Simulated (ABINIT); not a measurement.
# Geometry relaxation of NdSb (part 3 of 3)

Continued. System: NdSb (Fm-3m, 2 atoms in the cell). Method: Kohn-Sham DFT of a periodic cell, LDA, JTH PAW LDA v2.0, spin-polarised (ABINIT 10.8.3); cutoff 544.23 eV, 5×5×5 k-mesh, fermi-dirac of 0.05 eV, collinear spins. The structure derives from an entry of the Crystallography Open Database.

Geometry of the input (Å; fractional positions):
```
0.0000  3.1690  3.1690
3.1690  0.0000  3.1690
3.1690  3.1690  0.0000
Nd 0.0000  0.0000  0.0000
Sb 0.5000  0.5000  0.5000
```

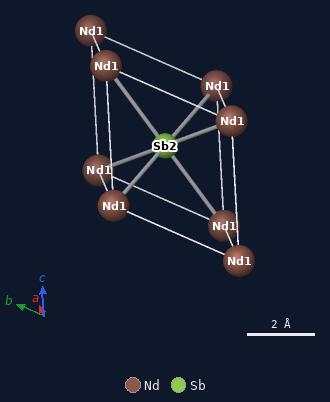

The geometry at step 2 of the log (ball-and-stick view of the cell of the calculation, seen at an oblique angle; atoms are numbered from 1 in the order of the input).

### The program's output, continued
```
     iter   Etot(hartree)      deltaE(h)  residm     nres2   difmagsph maxmagsph
 ETOT  1  -140.83787080429    -1.408E+02 2.440E-04 1.235E+00 2.976E+00 2.976E+00
 ETOT  2  -140.85848925811    -2.062E-02 4.278E-04 5.842E+01 1.324E+00 4.300E+00
 ETOT  3  -140.83590113597     2.259E-02 1.246E-02 6.770E-02 1.231E+00 3.069E+00
 ETOT  4  -140.83631353620    -4.124E-04 2.027E-04 1.504E-01 1.590E-02 3.053E+00
 ETOT  5  -140.83617494339     1.386E-04 5.740E-05 1.507E-02 3.792E-02 3.091E+00
 ETOT  6  -140.83615732996     1.761E-05 1.130E-04 2.395E-03 8.013E-03 3.099E+00
 ETOT  7  -140.83615658470     7.453E-07 3.786E-05 8.414E-04 1.056E-02 3.110E+00
 ETOT  8  -140.83615665454    -6.984E-08 1.115E-04 1.105E-04 2.745E-03 3.107E+00
 ETOT  9  -140.83615661511     3.944E-08 3.350E-05 5.642E-06 1.046E-03 3.106E+00
 ETOT 10  -140.83615662859    -1.348E-08 9.468E-05 1.205E-05 7.199E-04 3.105E+00
 ETOT 11  -140.83615662323     5.353E-09 3.467E-05 1.374E-06 3.167E-04 3.106E+00
 ETOT 12  -140.83615662286     3.798E-10 8.559E-05 2.343E-08 1.422E-04 3.106E+00
 ETOT 13  -140.83615662287    -1.552E-11 3.356E-05 7.378E-09 6.777E-06 3.106E+00
 ETOT 14  -140.83615662287     2.331E-12 7.536E-05 1.195E-10 1.003E-05 3.106E+00
 ETOT 15  -140.83615662287    -3.268E-12 2.970E-05 1.267E-09 4.448E-06 3.106E+00
 ETOT 16  -140.83615662287     1.194E-12 6.537E-05 2.046E-10 2.848E-06 3.106E+00
 ETOT 17  -140.83615662287    -4.832E-13 2.574E-05 4.185E-11 9.557E-07 3.106E+00

 At SCF step   17       nres2   =  4.19E-11 < tolvrs=  1.00E-10 =>converged.

 Cartesian components of stress tensor (hartree/bohr^3)
  sigma(1 1)= -9.67668902E-07  sigma(3 2)=  0.00000000E+00
  sigma(2 2)= -9.67668902E-07  sigma(3 1)=  0.00000000E+00
  sigma(3 3)= -9.67668902E-07  sigma(2 1)=  0.00000000E+00

--- !ResultsGS
iteration_state: {dtset: 1, itime: 4, icycle: 1, }
comment   : Summary of ground state results
lattice_vectors:
- [  0.0000000,   5.8852742,   5.8852742, ]
- [  5.8852742,   0.0000000,   5.8852742, ]
- [  5.8852742,   5.8852742,   0.0000000, ]
lattice_lengths: [   8.32303,    8.32303,    8.32303, ]
lattice_angles: [ 60.000,  60.000,  60.000, ] # degrees, (23, 13, 12)
lattice_volume:   4.0769004E+02
convergence: {deltae: -4.832E-13, res2:  4.185E-11, residm:  2.574E-05, diffor: null, }
etotal    :  -1.40836157E+02
entropy   :   0.00000000E+00
fermie    :   1.82852955E-01
cartesian_stress_tensor: # hartree/bohr^3
- [ -9.67668902E-07,   0.00000000E+00,   0.00000000E+00, ]
- [  0.00000000E+00,  -9.67668902E-07,   0.00000000E+00, ]
- [  0.00000000E+00,   0.00000000E+00,  -9.67668902E-07, ]
pressure_GPa:   2.8470E-02
xred      :
- [  0.0000E+00,   0.0000E+00,   0.0000E+00, Nd]
- [  5.0000E-01,   5.0000E-01,   5.0000E-01, Sb]
cartesian_forces: # hartree/bohr
- [ -0.00000000E+00,  -0.00000000E+00,  -0.00000000E+00, ]
- [ -0.00000000E+00,  -0.00000000E+00,  -0.00000000E+00, ]
force_length_stats: {min:   0.00000000E+00, max:   0.00000000E+00, mean:   0.00000000E+00, }
...

 Integrated electronic and magnetization densities in atomic spheres:
 ------------------------------------------------------------------------------------------------------------
 Radius=ratsph(iatom), smearing ratsm=  0.0000. Diff(up-dn)=approximate z local magnetic moment.
    Atom    Radius    up_density   dn_density  Total(up+dn)  Diff(up-dn)
    1 Nd   2.50713     7.164276     4.058610     11.222886     3.105666
    2 Sb   2.40089     6.272784     6.355080     12.627863    -0.082296
 ------------------------------------------------------------------------------------------------------------
  Sum:                13.437060    10.413690     23.850749     3.023370
 Total magnetization (from the atomic spheres):                3.023370
 Total magnetization (exact up - dn):                          3.087318

---OUTPUT-----------------------------------------------------------------------

 Cartesian coordinates (xcart) [bohr]
  0.00000000000000E+00  0.00000000000000E+00  0.00000000000000E+00
  5.88527420251149E+00  5.88527420251149E+00  5.88527420251149E+00
 Reduced coordinates (xred)
  0.00000000000000E+00  0.00000000000000E+00  0.00000000000000E+00
  5.00000000000000E-01  5.00000000000000E-01  5.00000000000000E-01
 Cartesian forces (fcart) [Ha/bohr]; max,rms= 0.00000E+00 0.00000E+00 (free atoms)
 -0.00000000000000E+00 -0.00000000000000E+00 -0.00000000000000E+00
 -0.00000000000000E+00 -0.00000000000000E+00 -0.00000000000000E+00
 Gradient of E wrt nuclear positions in reduced coordinates (gred)
  0.00000000000000E+00  0.00000000000000E+00  0.00000000000000E+00
  0.00000000000000E+00  0.00000000000000E+00  0.00000000000000E+00
 Scale of Primitive Cell (acell) [bohr]
  8.32303459547625E+00  8.32303459547625E+00  8.32303459547625E+00
 Real space primitive translations (rprimd) [bohr]
  0.00000000000000E+00  5.88527420251149E+00  5.88527420251149E+00
  5.88527420251149E+00  0.00000000000000E+00  5.88527420251149E+00
  5.88527420251149E+00  5.88527420251149E+00  0.00000000000000E+00
 Unitary Cell Volume (ucvol) [Bohr^3]=  4.07690040008551E+02
 Angles (23,13,12)= [degrees]
  6.00000000000000E+01  6.00000000000000E+01  6.00000000000000E+01
 Lengths [Bohr]
  8.32303459547625E+00  8.32303459547625E+00  8.32303459547625E+00
 Stress tensor in cartesian coordinates (strten) [Ha/bohr^3]
 -9.67668902403240E-07  0.00000000000000E+00  0.00000000000000E+00
  0.00000000000000E+00 -9.67668902401506E-07  0.00000000000000E+00
  0.00000000000000E+00  0.00000000000000E+00 -9.67668902406710E-07
 Total energy (etotal) [Ha]= -1.40836156622871E+02

 Difference of energy with previous step (new-old):
           Absolute (Ha)=-2.72553E-05
           Relative     =-1.93525E-07

--- Iteration: ( 5/50) Internal Cycle: (1/1)
--------------------------------------------------------------------------------

---SELF-CONSISTENT-FIELD CONVERGENCE--------------------------------------------

--- !BeginCycle
iteration_state: {dtset: 1, itime: 5, icycle: 1, }
solver: {iscf: 17, nstep: 80, nline: 4, wfoptalg: 10, }
tolerances: {tolvrs: 1.00E-10, }
...

     iter   Etot(hartree)      deltaE(h)  residm     nres2   difmagsph maxmagsph
 ETOT  1  -140.83616398221    -1.408E+02 2.818E-05 5.841E-03 3.097E+00 3.097E+00
 ETOT  2  -140.83625282311    -8.884E-05 9.899E-06 1.769E-01 7.293E-02 3.170E+00
 ETOT  3  -140.83615518401     9.764E-05 6.295E-05 1.193E-04 6.467E-02 3.105E+00
 ETOT  4  -140.83615737169    -2.188E-06 9.121E-06 7.034E-04 2.790E-03 3.102E+00
 ETOT  5  -140.83615678289     5.888E-07 2.525E-05 2.925E-05 3.418E-03 3.106E+00
 ETOT  6  -140.83615673642     4.647E-08 7.206E-06 1.590E-05 1.575E-04 3.105E+00
 ETOT  7  -140.83615672776     8.656E-09 1.801E-05 2.495E-06 7.816E-04 3.106E+00
 ETOT  8  -140.83615672790    -1.386E-10 5.446E-06 1.346E-06 4.111E-05 3.106E+00
 ETOT  9  -140.83615672734     5.662E-10 1.370E-05 3.134E-07 8.273E-05 3.106E+00
 ETOT 10  -140.83615672717     1.678E-10 4.201E-06 3.732E-09 8.416E-05 3.106E+00
 ETOT 11  -140.83615672718    -1.216E-11 1.035E-05 1.157E-09 3.948E-06 3.106E+00
 ETOT 12  -140.83615672718     1.222E-12 3.204E-06 1.423E-10 3.151E-06 3.106E+00
 ETOT 13  -140.83615672718     8.527E-14 7.814E-06 5.530E-11 2.257E-06 3.106E+00

 At SCF step   13       nres2   =  5.53E-11 < tolvrs=  1.00E-10 =>converged.

 Cartesian components of stress tensor (hartree/bohr^3)
  sigma(1 1)=  1.78755739E-09  sigma(3 2)=  0.00000000E+00
  sigma(2 2)=  1.78755738E-09  sigma(3 1)=  0.00000000E+00
  sigma(3 3)=  1.78755739E-09  sigma(2 1)=  0.00000000E+00

--- !ResultsGS
iteration_state: {dtset: 1, itime: 5, icycle: 1, }
comment   : Summary of ground state results
lattice_vectors:
- [  0.0000000,   5.8863141,   5.8863141, ]
- [  5.8863141,   0.0000000,   5.8863141, ]
- [  5.8863141,   5.8863141,   0.0000000, ]
lattice_lengths: [   8.32451,    8.32451,    8.32451, ]
lattice_angles: [ 60.000,  60.000,  60.000, ] # degrees, (23, 13, 12)
lattice_volume:   4.0790619E+02
convergence: {deltae:  8.527E-14, res2:  5.530E-11, residm:  7.814E-06, diffor: null, }
etotal    :  -1.40836157E+02
entropy   :   0.00000000E+00
fermie    :   1.82693832E-01
cartesian_stress_tensor: # hartree/bohr^3
- [  1.78755739E-09,   0.00000000E+00,   0.00000000E+00, ]
- [  0.00000000E+00,   1.78755738E-09,   0.00000000E+00, ]
- [  0.00000000E+00,   0.00000000E+00,   1.78755739E-09, ]
pressure_GPa:  -5.2592E-05
xred      :
- [  0.0000E+00,   0.0000E+00,   0.0000E+00, Nd]
- [  5.0000E-01,   5.0000E-01,   5.0000E-01, Sb]
cartesian_forces: # hartree/bohr
- [ -0.00000000E+00,  -0.00000000E+00,  -0.00000000E+00, ]
- [ -0.00000000E+00,  -0.00000000E+00,  -0.00000000E+00, ]
force_length_stats: {min:   0.00000000E+00, max:   0.00000000E+00, mean:   0.00000000E+00, }
...

 Integrated electronic and magnetization densities in atomic spheres:
 ------------------------------------------------------------------------------------------------------------
 Radius=ratsph(iatom), smearing ratsm=  0.0000. Diff(up-dn)=approximate z local magnetic moment.
    Atom    Radius    up_density   dn_density  Total(up+dn)  Diff(up-dn)
    1 Nd   2.50713     7.164856     4.058788     11.223644     3.106069
    2 Sb   2.40089     6.273284     6.355619     12.628904    -0.082335
 ------------------------------------------------------------------------------------------------------------
  Sum:                13.438141    10.414407     23.852548     3.023734
 Total magnetization (from the atomic spheres):                3.023734
 Total magnetization (exact up - dn):                          3.087534

---OUTPUT-----------------------------------------------------------------------

 Cartesian coordinates (xcart) [bohr]
  0.00000000000000E+00  0.00000000000000E+00  0.00000000000000E+00
  5.88631413091595E+00  5.88631413091595E+00  5.88631413091595E+00
 Reduced coordinates (xred)
  0.00000000000000E+00  0.00000000000000E+00  0.00000000000000E+00
  5.00000000000000E-01  5.00000000000000E-01  5.00000000000000E-01
 Cartesian forces (fcart) [Ha/bohr]; max,rms= 0.00000E+00 0.00000E+00 (free atoms)
 -0.00000000000000E+00 -0.00000000000000E+00 -0.00000000000000E+00
 -0.00000000000000E+00 -0.00000000000000E+00 -0.00000000000000E+00
 Gradient of E wrt nuclear positions in reduced coordinates (gred)
  0.00000000000000E+00  0.00000000000000E+00  0.00000000000000E+00
  0.00000000000000E+00  0.00000000000000E+00  0.00000000000000E+00
 Scale of Primitive Cell (acell) [bohr]
  8.32450527632974E+00  8.32450527632974E+00  8.32450527632974E+00
 Real space primitive translations (rprimd) [bohr]
  0.00000000000000E+00  5.88631413091595E+00  5.88631413091595E+00
  5.88631413091595E+00  0.00000000000000E+00  5.88631413091595E+00
  5.88631413091595E+00  5.88631413091595E+00  0.00000000000000E+00
 Unitary Cell Volume (ucvol) [Bohr^3]=  4.07906194782942E+02
 Angles (23,13,12)= [degrees]
  6.00000000000000E+01  6.00000000000000E+01  6.00000000000000E+01
 Lengths [Bohr]
  8.32450527632974E+00  8.32450527632974E+00  8.32450527632974E+00
 Stress tensor in cartesian coordinates (strten) [Ha/bohr^3]
  1.78755739030367E-09  0.00000000000000E+00  0.00000000000000E+00
  0.00000000000000E+00  1.78755738163006E-09  0.00000000000000E+00
  0.00000000000000E+00  0.00000000000000E+00  1.78755738683423E-09
 Total energy (etotal) [Ha]= -1.40836156727179E+02

 Difference of energy with previous step (new-old):
           Absolute (Ha)=-1.04308E-07
           Relative     =-7.40635E-10

 At Broyd/MD step   5, gradients are converged :
  max grad (force/stress) = 1.7876E-07 < tolmxf= 2.0000E-05 ha/bohr (free atoms)

================================================================================

 ----iterations are completed or convergence reached----

 Mean square residual over all n,k,spin=   17.151E-09; max=  78.143E-07
 reduced coordinates (array xred) for    2 atoms
       0.000000000000      0.000000000000      0.000000000000
       0.500000000000      0.500000000000      0.500000000000
 rms dE/dt=  0.0000E+00; max dE/dt=  0.0000E+00; dE/dt below (all hartree)
    1       0.000000000000      0.000000000000      0.000000000000
    2       0.000000000000      0.000000000000      0.000000000000

 cartesian coordinates (angstrom) at end:
    1      0.00000000000000     0.00000000000000     0.00000000000000
    2      3.11490329218383     3.11490329218383     3.11490329218383

 cartesian forces (hartree/bohr) at end:
    1     -0.00000000000000    -0.00000000000000    -0.00000000000000
    2     -0.00000000000000    -0.00000000000000    -0.00000000000000
 frms,max,avg= 0.0000000E+00 0.0000000E+00   0.000E+00  0.000E+00  0.000E+00 h/b

 cartesian forces (eV/Angstrom) at end:
    1     -0.00000000000000    -0.00000000000000    -0.00000000000000
    2     -0.00000000000000    -0.00000000000000    -0.00000000000000
 frms,max,avg= 0.0000000E+00 0.0000000E+00   0.000E+00  0.000E+00  0.000E+00 e/A
 length scales=  8.324505276330  8.324505276330  8.324505276330 bohr
              =  4.405138481287  4.405138481287  4.405138481287 angstroms
 Fermi (or HOMO) energy (hartree) =   0.18269   Average Vxc (hartree)=  -0.36499
 Magnetization (Bohr magneton)=  3.08753252E+00
 Total spin up =  1.60437663E+01   Total spin down =  1.29562337E+01
 Eigenvalues (hartree) for nkpt=  10  k points, SPIN UP:
 kpt#   1, nband= 23, wtk=  0.00800, kpt=  0.0000  0.0000  0.0000 (reduced coord)
  -1.18130   -0.82945   -0.82945   -0.82821   -0.82821   -0.82821   -0.48575   -0.48575
  -0.48575   -0.15990    0.16474    0.16474    0.16474    0.18028    0.18028    0.18028
   0.18667    0.23538    0.23538    0.23538    0.25489    0.25489    0.25489
      occupation numbers for kpt#   1
   1.00000    1.00000    1.00000    1.00000    1.00000    1.00000    1.00000    1.00000
   1.00000    1.00000    0.99994    0.99994    0.99994    0.78778    0.78778    0.78778
   0.10280    0.00000    0.00000    0.00000    0.00000    0.00000    0.00000
 prteigrs : prtvol=0 or 1, do not print more k-points.

 Eigenvalues (hartree) for nkpt=  10  k points, SPIN DOWN:
 kpt#   1, nband= 23, wtk=  0.00800, kpt=  0.0000  0.0000  0.0000 (reduced coord)
  -1.13103   -0.83025   -0.83025   -0.82899   -0.82899   -0.82899   -0.44729   -0.44729
  -0.44729   -0.16018    0.19664    0.19664    0.19664    0.24320    0.24719    0.24719
   0.24719    0.26796    0.26796    0.26796    0.27857    0.27857    0.28917
      occupation numbers for kpt#   1
   1.00000    1.00000    1.00000    1.00000    1.00000    1.00000    1.00000    1.00000
   1.00000    1.00000    0.00050    0.00050    0.00050    0.00000    0.00000    0.00000
   0.00000    0.00000    0.00000    0.00000    0.00000    0.00000    0.00000
 prteigrs : prtvol=0 or 1, do not print more k-points.

--- !EnergyTerms
iteration_state     : {dtset: 1, itime: 5, icycle: 1, }
comment             : Components of total free energy in Hartree
kinetic             :  1.55274183941447E+01
hartree             :  3.51471918389453E+01
xc                  : -8.43685547130651E+00
Ewald energy        : -1.01418081490762E+02
psp_core            :  6.28091895392218E+00
local_psp           : -1.02063081459767E+02
PAW spherical_terms :  1.41302743791272E+01
internal            : -1.40832214855696E+02
'-kT*entropy'       : -3.94098178046756E-03
total_energy        : -1.40836155837476E+02
total_energy_eV     : -3.83234703389274E+03
...

--- !EnergyTermsDC
iteration_state     : {dtset: 1, itime: 5, icycle: 1, }
comment             : '"Double-counting" decomposition of free energy'
band_energy         : -1.23684572693105E+01
Ewald energy        : -1.01418081490762E+02
psp_core            :  6.28091895392218E+00
xc_dc               : -3.29580653480143E+01
PAW spherical_terms : -3.68530591233968E-01
internal            : -1.40832215745399E+02
'-kT*entropy'       : -3.94098178046756E-03
total_energy_dc     : -1.40836156727179E+02
total_energy_dc_eV  : -3.83234705810278E+03
...

--- !EnergyTermsWithPAWCore
iteration_state     : {dtset: 1, itime: 5, icycle: 1, }
comment             : 'Components of total free energy, including PAW core contributions'
Total energy        : -1.60935523653671E+04
Total energy DC     : -1.60935523662568E+04
Total energy (eV)   : -4.37927869483926E+05
Total energy DC (eV): -4.37927869508136E+05
...

 Cartesian components of stress tensor (hartree/bohr^3)
  sigma(1 1)=  1.78755739E-09  sigma(3 2)=  0.00000000E+00
  sigma(2 2)=  1.78755738E-09  sigma(3 1)=  0.00000000E+00
  sigma(3 3)=  1.78755739E-09  sigma(2 1)=  0.00000000E+00

-Cartesian components of stress tensor (GPa)         [Pressure= -5.2592E-05 GPa]
- sigma(1 1)=  5.25917541E-05  sigma(3 2)=  0.00000000E+00
- sigma(2 2)=  5.25917539E-05  sigma(3 1)=  0.00000000E+00
- sigma(3 3)=  5.25917540E-05  sigma(2 1)=  0.00000000E+00

== END DATASET(S) ==============================================================
================================================================================

 -outvars: echo values of variables after computation  --------
            acell      8.3245052763E+00  8.3245052763E+00  8.3245052763E+00 Bohr
           etotal     -1.4083615673E+02
            fcart     -0.0000000000E+00 -0.0000000000E+00 -0.0000000000E+00
                      -0.0000000000E+00 -0.0000000000E+00 -0.0000000000E+00
            rprim      0.0000000000E+00  7.0710678119E-01  7.0710678119E-01
                       7.0710678119E-01  0.0000000000E+00  7.0710678119E-01
                       7.0710678119E-01  7.0710678119E-01  0.0000000000E+00
           strten      1.7875573903E-09  1.7875573816E-09  1.7875573868E-09
                       0.0000000000E+00  0.0000000000E+00  0.0000000000E+00
           xangst      0.0000000000E+00  0.0000000000E+00  0.0000000000E+00
                       3.1149032922E+00  3.1149032922E+00  3.1149032922E+00
             xred      0.0000000000E+00  0.0000000000E+00  0.0000000000E+00
                       5.0000000000E-01  5.0000000000E-01  5.0000000000E-01
 Calculation completed.
```

### Trajectory as extended XYZ (Å, eV, eV/Å), 5 frames, from step=0 to step=4
```
2
Lattice="0.0000 3.1690 3.1690 3.1690 0.0000 3.1690 3.1690 3.1690 0.0000" Properties=species:S:1:pos:R:3:forces:R:3 step=0 energy=-3832.28707
Nd    0.0000    0.0000    0.0000    0.0000   0.0000   0.0000
Sb    3.1690    3.1690    3.1690    0.0000   0.0000   0.0000
2
Lattice="0.0000 3.1600 3.1600 3.1600 0.0000 3.1600 3.1600 3.1600 0.0000" Properties=species:S:1:pos:R:3:forces:R:3 step=1 energy=-3832.29585
Nd    0.0000    0.0000    0.0000    0.0000   0.0000   0.0000
Sb    3.1600    3.1600    3.1600    0.0000   0.0000   0.0000
2
Lattice="0.0000 3.1060 3.1060 3.1060 0.0000 3.1060 3.1060 3.1060 0.0000" Properties=species:S:1:pos:R:3:forces:R:3 step=2 energy=-3832.34631
Nd    0.0000    0.0000    0.0000    0.0000   0.0000   0.0000
Sb    3.1060    3.1060    3.1060    0.0000   0.0000   0.0000
2
Lattice="0.0000 3.1144 3.1144 3.1144 0.0000 3.1144 3.1144 3.1144 0.0000" Properties=species:S:1:pos:R:3:forces:R:3 step=3 energy=-3832.34706
Nd    0.0000    0.0000    0.0000    0.0000   0.0000   0.0000
Sb    3.1144    3.1144    3.1144    0.0000   0.0000   0.0000
2
Lattice="0.0000 3.1149 3.1149 3.1149 0.0000 3.1149 3.1149 3.1149 0.0000" Properties=species:S:1:pos:R:3:forces:R:3 step=4 energy=-3832.34706
Nd    0.0000    0.0000    0.0000    0.0000   0.0000   0.0000
Sb    3.1149    3.1149    3.1149    0.0000   0.0000   0.0000
```

### Results in brief

- outcome: converged
- space group (tolerance 0.01 Å): Fm-3m (225)
- electrons treated: 29
- free energy: −3832.3471 eV
- Fermi energy: 4.971 eV
- gap on the k-point mesh: none (metallic)
- net moment of the cell: 3.09 μB
- pressure: 0.00 GPa
- final volume: 60.45 Å³
- largest force (length of the vector) at the end: under 0.001 eV/Å
- final cell: a = 4.405 Å, b = 4.405 Å, c = 4.405 Å, α = 60.00°, β = 60.00°, γ = 60.00°
- hardware: 1 thread of Arm Neoverse V2, 24 GiB of memory available, shared host
- wall time: 5.8 min
- peak memory: 0.2 GiB
